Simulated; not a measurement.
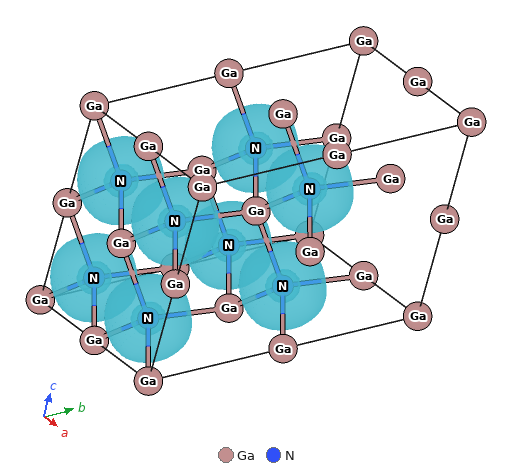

GaN. Isosurface of the electron localisation function at 0.6 (cyan), seen at an oblique angle. Core shells and regions of very low density are left out. Sticks mark near contacts.

Space group F-43m; a cell that goes back to a database of computed crystals (as listed there, or changed since), not necessarily the ambient phase.

Method: DFT PBE, scalar-relativistic, plane waves, PAW.

Core electrons are frozen (PAW), and the valence fields are smoothed inside the atomic spheres.

```yaml
crystal:
  lattice:
    - [0.00000, 4.54848, -4.54848]
    - [4.54848, 4.54848, 0.00000]
    - [4.54848, 0.00000, -4.54848]
  atoms:
    - { symbol: Ga, position: [0.00000, 0.00000, 0.50000] }
    - { symbol: Ga, position: [0.00000, 0.50000, 0.50000] }
    - { symbol: Ga, position: [0.50000, 0.00000, 0.50000] }
    - { symbol: Ga, position: [0.50000, 0.50000, 0.50000] }
    - { symbol: Ga, position: [0.00000, 0.00000, 0.00000] }
    - { symbol: Ga, position: [0.00000, 0.50000, 0.00000] }
    - { symbol: Ga, position: [0.50000, 0.00000, 0.00000] }
    - { symbol: Ga, position: [0.50000, 0.50000, 0.00000] }
    - { symbol: N, position: [0.12500, 0.12500, 0.12500] }
    - { symbol: N, position: [0.12500, 0.62500, 0.12500] }
    - { symbol: N, position: [0.62500, 0.12500, 0.12500] }
    - { symbol: N, position: [0.62500, 0.62500, 0.12500] }
    - { symbol: N, position: [0.12500, 0.12500, 0.62500] }
    - { symbol: N, position: [0.12500, 0.62500, 0.62500] }
    - { symbol: N, position: [0.62500, 0.12500, 0.62500] }
    - { symbol: N, position: [0.62500, 0.62500, 0.62500] }
```

What do the ELF domains correspond to?

The surface consists of eight regions wrapped around N (the valence shell of each), counted in one cell of 16 atoms. Any copies at cell faces, edges or corners count once. Along the contacts the grid gives the following. Ga–N (1.97 Å): the ELF peaks at about 0.85 in the valence shell of N, 0.7 Å from its nucleus, and is about 0.45 at the midpoint.

Metal or insulator at this level of theory?

It is gapped, with a Kohn–Sham gap of 1.5 eV at the computed k-points (the band edges may lie off the mesh, which would make the gap smaller).

Run time: a run of the PBE single point behind this (16 atoms in its input) took 4.9 s of wall time on 4 threads of Arm Neoverse V1, with a peak memory of 0.64 GiB. Launch command: `dft run input.yaml --threads 4 --pin off --max-ram 8192MiB --backend cpu --events-out ev --progress --plain --runs-dir out`. The host was shared, and the program was a development build.
